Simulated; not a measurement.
# YbSi7O16 (charge −2): geometry relaxation (part 1 of 3)

- system: YbSi7O16 (defect cell, 24 atoms in the cell, total charge −2)
- method: DFT PBE+U, scalar-relativistic, plane waves, PAW, Ueff = 6 eV on Yb f, no spin polarisation

The structure derives from a Materials Project entry. It belongs to a series of runs on one base structure; here: Yb_Si, charge -2, atoms relaxed at the host's cell.

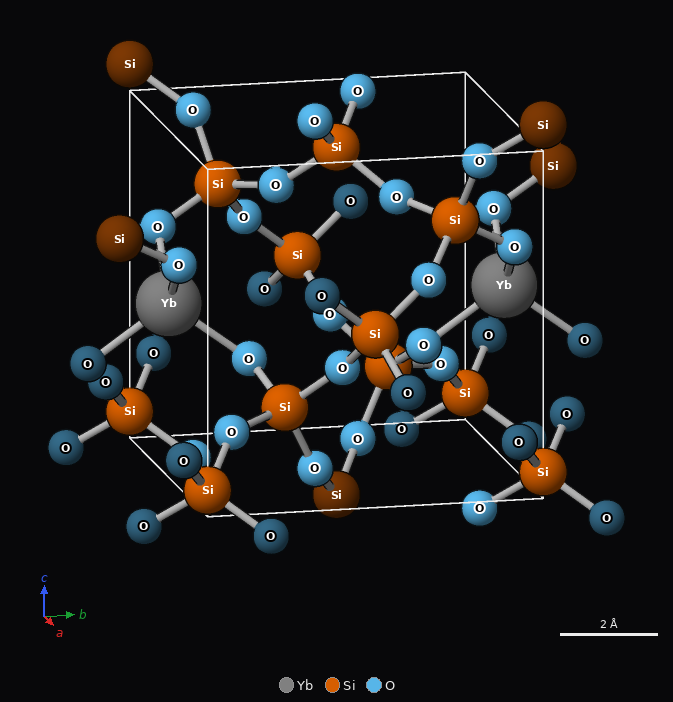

Figure 1. The structure as given in the input (ball-and-stick view of the cell of the calculation, seen slightly off an axis; neighbours outside the cell are drawn fainter). An atom can appear more than once, as a periodic image. Near neighbours in the periodic cell (some may lie outside the picture): Yb has 4 O at 2.08 to 2.09 Å; Si has 4 O at 1.61 to 1.65 Å; O has 1 Si at 1.61 Å and 1 Yb at 2.08 to 2.09 Å; O has 2 Si at 1.62 to 1.65 Å.

### Key numbers

- outcome: converged
- electrons treated: 150
- free energy: −27340.9894 eV
- Fermi energy: 6.454 eV
- gap on the k-point mesh: 2.46 eV
- final volume: 372.47 Å³
- largest force (length of the vector) at the end: 0.016 eV/Å
- hardware: 8 threads of Arm Neoverse V2, 24 GiB of memory available, shared host
- wall time: 11 s (CPU time 78 s)
- peak memory: 0.64 GiB

The cell is charged and computed with a neutralising background, so its energy and pressure depend on the cell and aren't those of a real crystal. DFT+U on an f shell has many self-consistent states, and spin–orbit coupling is left out here.

### Input file
```yaml
crystal:
  lattice:
    - [-5.0262973975, 5.0262973975, 0.0]
    - [5.0262973975, 5.0262973975, 0.0]
    - [0.0, 0.0, -7.3717410235]
  atoms:
    - { symbol: Yb, position: [0.5, 0.0, 0.500825501] }
    - { symbol: Si, position: [1.0, 0.0, 0.0761135778] }
    - { symbol: Si, position: [1.0, 0.5, 0.4993466436] }
    - { symbol: Si, position: [0.5, 0.5, -0.0762271161] }
    - { symbol: Si, position: [0.7148299109, 0.2961010739, 0.2344462477] }
    - { symbol: Si, position: [0.2025595314, 0.2154149383, 0.7656956049] }
    - { symbol: Si, position: [0.2851700891, 0.7038989261, 0.2344462477] }
    - { symbol: Si, position: [0.7974404686, 0.7845850617, 0.7656956049] }
    - { symbol: O, position: [0.5234880484, 0.2348949289, 0.3344977211] }
    - { symbol: O, position: [0.1006655985, 0.166070944, 0.9579103469] }
    - { symbol: O, position: [0.1722570422, 0.5580804278, 0.3666395136] }
    - { symbol: O, position: [0.6087316998, 0.6541510318, 0.7976226632] }
    - { symbol: O, position: [0.664881352, 0.3978448833, 0.0422690622] }
    - { symbol: O, position: [0.0575835783, 0.3279528682, 0.6324788125] }
    - { symbol: O, position: [0.1547440054, 0.8923938411, 0.2022841069] }
    - { symbol: O, position: [0.7368735053, 0.9763250454, 0.666126618] }
    - { symbol: O, position: [0.8452559946, 0.1076061589, 0.2022841069] }
    - { symbol: O, position: [0.2631264947, 0.0236749546, 0.666126618] }
    - { symbol: O, position: [0.335118648, 0.6021551167, 0.0422690622] }
    - { symbol: O, position: [0.9424164217, 0.6720471318, 0.6324788125] }
    - { symbol: O, position: [0.8277429578, 0.4419195722, 0.3666395136] }
    - { symbol: O, position: [0.3912683002, 0.3458489682, 0.7976226632] }
    - { symbol: O, position: [0.4765119516, 0.7651050711, 0.3344977211] }
    - { symbol: O, position: [0.8993344015, 0.833929056, 0.9579103469] }
  host:
    lattice:
      - [-2.5131486988, 2.5131486988, 3.6858705117]
      - [2.5131486988, -2.5131486988, 3.6858705117]
      - [2.5131486988, 2.5131486988, -3.6858705117]
    atoms:
      - { symbol: Si, position: [0.0, 0.0, 0.0] }
      - { symbol: Si, position: [0.75, 0.25, 0.5] }
      - { symbol: O, position: [0.375, 0.217478609, 0.342478609] }
      - { symbol: O, position: [0.967478609, 0.625, 0.842478609] }
      - { symbol: O, position: [0.782521391, 0.125, 0.157521391] }
      - { symbol: O, position: [0.875, 0.032521391, 0.657521391] }
total_charge: -2
basis:
  ecutwfc: 420
  xc_grid: 2
kpoints:
  mp_grid: { grid: [2, 2, 2], shift: [0.5, 0.5, 0.5] }
hamiltonian:
  xc: pbe
  hubbard: { sites: [{ species: Yb, l: f, u_eff: 6.0 }] }
scf:
  occupations: { method: gaussian, width: 0.02 }
output:
  forces: true
  stress: false
  eigenvalues: true
  charged_corrections:
    defect_position: [0.5, 0.0, 0.5]
    epsilon: [[3.8795, 0.0, 0.0], [0.0, 3.8795, 0.0], [0.0, 0.0, 4.0911]]
  write_density: true
  write_potential: true
  elf: true
  volumetric_format: npy
relax:
  adjacent_minimum: "off"
  f_tol: 0.03
  max_steps: 40
```

Launched with:
```bash
dft run input.yaml --threads 8 --pin off --max-ram 16384MiB --backend cpu --events-out ev --progress --plain --runs-dir out
```

### Output
```
Yb: projections on atomic orbitals take those of the free atom [Kr 4d10] 4f14 5s2 5p6 5d0 6s2, of charge +0.00 (hamiltonian.pseudopotentials.projection_atoms); the dataset's partial waves leave at most 1.5e-4 of an orbital's norm unspanned inside its sphere
Si: projections on atomic orbitals take those of the free atom [Ne] 3s2 3p2, of charge +0.00 (hamiltonian.pseudopotentials.projection_atoms); the dataset's partial waves leave at most 6.1e-8 of an orbital's norm unspanned inside its sphere
O: projections on atomic orbitals take those of the free atom [He] 2s2 2p4, of charge +0.00 (hamiltonian.pseudopotentials.projection_atoms); the dataset's partial waves leave at most 1.9e-8 of an orbital's norm unspanned inside its sphere
Engine: dft, aarch64-unknown-linux-gnu
Pseudopotentials: kind: paw
Pseudopotential: Yb, paw, valence charge 24, recommended cutoff 420 eV (normal), Yb.paw
Pseudopotential: Si, paw, valence charge 4, recommended cutoff 420 eV (normal), Si.paw
Pseudopotential: O, paw, valence charge 6, recommended cutoff 420 eV (normal), O.paw
Functional definition: PBE
  parameter kappa = 0.804
  parameter beta = 0.06672455060314922
  exchange = pbe_x(kappa = kappa, mu = beta*pi^2/3)
  correlation = pbe_c(beta = beta)
Crystal: 24 atoms, lattice volume = 372.474 Å³
Basis set: ecut = 420 eV, 7285 PW (Γ), exchange–correlation on 96×96×100 points (8 copies of the dense FFT grid, shifted against one another)
Bands: 99, of which v1, the nominal top of the filled ones, is band 75 counted from 1 (74 counted from 0)
Symmetry: 2 space group operations
Space group: P2 (ITA 3), of the structure as read, at distance tolerance 7.2e-5 Å
k-points: 2 of 8 (time reversal used)
Non-local potential: Yb, projectors of the file, l = 0: 3, l = 1: 2, l = 2: 2, l = 3: 3
Non-local potential: Si, projectors of the file, l = 0: 2, l = 1: 2, l = 2: 2
Non-local potential: O, projectors of the file, l = 0: 2, l = 1: 2, l = 2: 1
PAW form: soft (Blöchl's): semilocal exchange-correlation on the pseudo side does not see the compensation charge
PAW one-centre angular grid: Yb, 590 points (default); XC on 64 Gauss nodes
PAW one-centre angular grid: Si, 110 points (default); XC on 64 Gauss nodes
PAW one-centre angular grid: O, 110 points (default); XC on 64 Gauss nodes
Initial density: superposition of atomic densities (chi_scale 0.1, normalization cell, long waves of neutral atoms scaled as one to the charged cell's electrons under a Hubbard term (reshape's long-wave potential 0.11 eV rms, cloud 1.77 Å wide))
Initial wavefunctions: pseudopotential atomic-orbital guess
Functional: x = pbe(κ = 0.804, μ = 0.2195149727645171), c = pbe(β = 0.06672455060314922)
SCF iter   1: F=—  HF=-27349.386589 eV  |F-HF|=—  |Δ(HF+E_count)|=         —  Δρ=9.55e-2  dr2=3.44e1  ethr=3.10e-3  ⟨swp⟩=7.0  Hψ=843  notcnv=0  defer=14
preconditioner: auto → Resta (q_TF=auto, 2.345 Å⁻¹)  ε∞=3.1  [insulator: Δε(μ)=1.427 eV  Ē_g=16.092 eV  σ=0.020 eV  W_gap=1.00  n_scr=80 (ndim 8)  ℏωp=23.4 eV  f_vac=0.129  D(μ)=0.00/eV (n_scr^D=0)  ε∞_Penn≈3.1]
SCF iter   2: F=—  HF=-27340.482844 eV  |F-HF|=—  |Δ(HF+E_count)|=    8.90e0  Δρ=4.01e-2  dr2=2.83e0  ethr=3.10e-3  ⟨swp⟩=3.0  Hψ=392  notcnv=0  defer=40
SCF iter   3: F=—  HF=-27340.295026 eV  |F-HF|=—  |Δ(HF+E_count)|=   1.88e-1  Δρ=1.96e-2  dr2=9.65e-1  ethr=1.89e-3  ⟨swp⟩=2.0  Hψ=250  notcnv=0  defer=40
SCF iter   4: F=—  HF=-27340.979267 eV  |F-HF|=—  |Δ(HF+E_count)|=   6.84e-1  Δρ=1.98e-2  dr2=1.22e0  ethr=6.44e-4  ⟨swp⟩=5.0  Hψ=424  notcnv=0  defer=40  recentre
SCF iter   5: F=—  HF=-27340.256471 eV  |F-HF|=—  |Δ(HF+E_count)|=   7.23e-1  Δρ=3.16e-3  dr2=4.02e-2  ethr=6.44e-4  ⟨swp⟩=3.0  Hψ=388  notcnv=0  defer=40
SCF iter   6: F=—  HF=-27340.265361 eV  |F-HF|=—  |Δ(HF+E_count)|=   8.89e-3  Δρ=1.31e-3  dr2=5.95e-3  ethr=2.68e-5  ⟨swp⟩=2.0  Hψ=386  notcnv=0  defer=40
SCF iter   7: F=—  HF=-27340.271290 eV  |F-HF|=—  |Δ(HF+E_count)|=   5.93e-3  Δρ=9.51e-4  dr2=3.19e-3  ethr=3.96e-6  ⟨swp⟩=2.0  Hψ=386  notcnv=0  defer=40
SCF iter   8: F=—  HF=-27340.272259 eV  |F-HF|=—  |Δ(HF+E_count)|=   9.69e-4  Δρ=8.56e-4  dr2=2.53e-3  ethr=2.13e-6  ⟨swp⟩=2.0  Hψ=316  notcnv=0  defer=40
SCF iter   9: F=—  HF=-27340.271915 eV  |F-HF|=—  |Δ(HF+E_count)|=   3.44e-4  Δρ=3.00e-4  dr2=3.16e-4  ethr=1.69e-6  ⟨swp⟩=2.0  Hψ=172  notcnv=0  defer=40
SCF iter  10: F=-27340.271888 eV  HF=-27340.271900 eV  |F-HF|=1.19e-5  |Δ(HF+E_count)|=   1.45e-5  Δρ=6.62e-5  dr2=1.38e-5  ethr=1.50e-8  ⟨swp⟩=23.0  Hψ=2250  notcnv=0
SCF 1 converged in 10 iterations: F = -27340.271888 eV  dr2 = 1.38e-5
  greatest PAW one-centre occupation: 0.997 electrons in one spin orbital (limit 2), on the Yb atom at site 0 (counted from 0), in its partial waves of l = 0
relax step   1: F+E_penalty+E_count = -27340.27188829 eV  Δ(F+E_penalty+E_count) = +0.000e0 eV  max|allowed force component| = 1.997e0 eV/Å  Δτ_max = 0.0000 Å  (10 SCF iters, dr2 threshold 2.25e-5 eV, accepted)
Initial density: handed on by an earlier stage of this run
Initial wavefunctions: those handed on with the density
iter 1 solved again at ethr=7.84e-5 eV; its pass at ethr=3.10e-3 eV (dr2=1.18e-1 eV) is discarded
SCF iter   1: F=—  HF=-27340.781697 eV  |F-HF|=—  |Δ(HF+E_count)|=         —  Δρ=5.20e-3  dr2=1.21e-1  ethr=7.84e-5  ⟨swp⟩=2.0  Hψ=636  notcnv=0  defer=40
preconditioner: auto → Resta (q_TF=auto, 2.345 Å⁻¹)  ε∞=3.4  [insulator: Δε(μ)=1.646 eV  Ē_g=15.183 eV  σ=0.020 eV  W_gap=1.00  n_scr=80 (ndim 8)  ℏωp=23.4 eV  f_vac=0.220  D(μ)=0.00/eV (n_scr^D=0)  ε∞_Penn≈3.4]
SCF iter   2: F=—  HF=-27340.752118 eV  |F-HF|=—  |Δ(HF+E_count)|=   2.96e-2  Δρ=2.64e-3  dr2=3.58e-2  ethr=7.84e-5  ⟨swp⟩=3.0  Hψ=198  notcnv=0  defer=40
SCF iter   3: F=—  HF=-27340.758234 eV  |F-HF|=—  |Δ(HF+E_count)|=   6.12e-3  Δρ=3.30e-3  dr2=3.08e-2  ethr=2.38e-5  ⟨swp⟩=4.0  Hψ=326  notcnv=0  defer=40
SCF iter   4: F=—  HF=-27340.742463 eV  |F-HF|=—  |Δ(HF+E_count)|=   1.58e-2  Δρ=4.16e-4  dr2=6.10e-4  ethr=2.05e-5  ⟨swp⟩=2.0  Hψ=386  notcnv=0  defer=40
SCF iter   5: F=—  HF=-27340.742471 eV  |F-HF|=—  |Δ(HF+E_count)|=   8.11e-6  Δρ=2.30e-4  dr2=2.14e-4  ethr=4.06e-7  ⟨swp⟩=2.0  Hψ=276  notcnv=0  defer=40
SCF iter   6: F=-27340.742482 eV  HF=-27340.742483 eV  |F-HF|=8.60e-7  |Δ(HF+E_count)|=   1.18e-5  Δρ=6.81e-5  dr2=2.20e-5  ethr=6.67e-8  ⟨swp⟩=20.5  Hψ=2055  notcnv=0
SCF 2 converged in 6 iterations: F = -27340.742482 eV  dr2 = 2.20e-5
  greatest PAW one-centre occupation: 0.996 electrons in one spin orbital (limit 2), on the Yb atom at site 0 (counted from 0), in its partial waves of l = 0
relax step   2: F+E_penalty+E_count = -27340.74248173 eV  Δ(F+E_penalty+E_count) = -4.706e-1 eV  max|allowed force component| = 1.275e0 eV/Å  Δτ_max = 0.0838 Å  (6 SCF iters, dr2 threshold 1.00e-4 eV, accepted)
SCF iter   1: F=—  HF=-27340.954803 eV  |F-HF|=—  |Δ(HF+E_count)|=         —  Δρ=4.60e-3  dr2=8.70e-2  ethr=5.64e-4  ⟨swp⟩=4.0  Hψ=436  notcnv=0  defer=40
preconditioner: auto → Resta (q_TF=auto, 2.345 Å⁻¹)  ε∞=3.4  [insulator: Δε(μ)=2.064 eV  Ē_g=15.161 eV  σ=0.020 eV  W_gap=1.00  n_scr=80 (ndim 8)  ℏωp=23.4 eV  f_vac=0.217  D(μ)=0.00/eV (n_scr^D=0)  ε∞_Penn≈3.4]
SCF iter   2: F=—  HF=-27340.934420 eV  |F-HF|=—  |Δ(HF+E_count)|=   2.04e-2  Δρ=2.44e-3  dr2=2.76e-2  ethr=5.80e-5  ⟨swp⟩=3.0  Hψ=238  notcnv=0  defer=40
SCF iter   3: F=—  HF=-27340.926871 eV  |F-HF|=—  |Δ(HF+E_count)|=   7.55e-3  Δρ=9.86e-4  dr2=2.73e-3  ethr=1.84e-5  ⟨swp⟩=3.0  Hψ=321  notcnv=0  defer=40
SCF iter   4: F=—  HF=-27340.926379 eV  |F-HF|=—  |Δ(HF+E_count)|=   4.92e-4  Δρ=4.05e-4  dr2=6.44e-4  ethr=1.82e-6  ⟨swp⟩=2.0  Hψ=324  notcnv=0  defer=40
SCF iter   5: F=—  HF=-27340.926524 eV  |F-HF|=—  |Δ(HF+E_count)|=   1.45e-4  Δρ=3.94e-4  dr2=4.97e-4  ethr=4.30e-7  ⟨swp⟩=2.0  Hψ=386  notcnv=0  defer=40
SCF iter   6: F=—  HF=-27340.926282 eV  |F-HF|=—  |Δ(HF+E_count)|=   2.42e-4  Δρ=1.07e-4  dr2=4.48e-5  ethr=3.31e-7  ⟨swp⟩=2.0  Hψ=308  notcnv=0  defer=40
SCF iter   7: F=-27340.926278 eV  HF=-27340.926279 eV  |F-HF|=5.10e-7  |Δ(HF+E_count)|=   3.30e-6  Δρ=3.79e-5  dr2=5.32e-6  ethr=2.99e-8  ⟨swp⟩=24.0  Hψ=2416  notcnv=0
SCF 3 converged in 7 iterations: F = -27340.926278 eV  dr2 = 5.32e-6
relax step   3: F+E_penalty+E_count = -27340.92627802 eV  Δ(F+E_penalty+E_count) = -1.838e-1 eV  max|allowed force component| = 2.381e-1 eV/Å  Δτ_max = 0.0646 Å  (7 SCF iters, dr2 threshold 1.00e-4 eV, accepted)
SCF iter   1: F=—  HF=-27341.001432 eV  |F-HF|=—  |Δ(HF+E_count)|=         —  Δρ=9.70e-3  dr2=1.90e-1  ethr=2.74e-3  ⟨swp⟩=4.0  Hψ=478  notcnv=0  defer=40
preconditioner: auto → Resta (q_TF=auto, 2.345 Å⁻¹)  ε∞=3.4  [insulator: Δε(μ)=2.380 eV  Ē_g=15.224 eV  σ=0.020 eV  W_gap=1.00  n_scr=80 (ndim 8)  ℏωp=23.4 eV  f_vac=0.219  D(μ)=0.00/eV (n_scr^D=0)  ε∞_Penn≈3.4]
SCF iter   2: F=—  HF=-27340.968058 eV  |F-HF|=—  |Δ(HF+E_count)|=   3.34e-2  Δρ=5.30e-3  dr2=5.97e-2  ethr=1.27e-4  ⟨swp⟩=2.0  Hψ=236  notcnv=0  defer=40
SCF iter   3: F=—  HF=-27340.961366 eV  |F-HF|=—  |Δ(HF+E_count)|=   6.69e-3  Δρ=2.28e-3  dr2=1.33e-2  ethr=3.98e-5  ⟨swp⟩=2.0  Hψ=292  notcnv=0  defer=40
SCF iter   4: F=—  HF=-27340.958124 eV  |F-HF|=—  |Δ(HF+E_count)|=   3.24e-3  Δρ=5.16e-4  dr2=5.76e-4  ethr=8.88e-6  ⟨swp⟩=2.0  Hψ=310  notcnv=0  defer=40
SCF iter   5: F=—  HF=-27340.958382 eV  |F-HF|=—  |Δ(HF+E_count)|=   2.58e-4  Δρ=4.20e-4  dr2=4.88e-4  ethr=3.84e-7  ⟨swp⟩=2.0  Hψ=316  notcnv=0  defer=40
SCF iter   6: F=—  HF=-27340.958233 eV  |F-HF|=—  |Δ(HF+E_count)|=   1.49e-4  Δρ=1.69e-4  dr2=7.37e-5  ethr=3.25e-7  ⟨swp⟩=2.0  Hψ=378  notcnv=0  defer=40
SCF iter   7: F=—  HF=-27340.958212 eV  |F-HF|=—  |Δ(HF+E_count)|=   2.13e-5  Δρ=6.10e-5  dr2=8.28e-6  ethr=4.91e-8  ⟨swp⟩=2.0  Hψ=276  notcnv=0  defer=40
SCF iter   8: F=-27340.958214 eV  HF=-27340.958214 eV  |F-HF|=4.05e-7  |Δ(HF+E_count)|=   1.94e-6  Δρ=2.05e-5  dr2=1.15e-6  ethr=2.36e-9  ⟨swp⟩=22.0  Hψ=2115  notcnv=0
SCF 4 converged in 8 iterations: F = -27340.958214 eV  dr2 = 1.15e-6
relax step   4: F+E_penalty+E_count = -27340.95821433 eV  Δ(F+E_penalty+E_count) = -3.194e-2 eV  max|allowed force component| = 4.737e-1 eV/Å  Δτ_max = 0.1075 Å  (8 SCF iters, dr2 threshold 3.54e-6 eV, accepted)
```
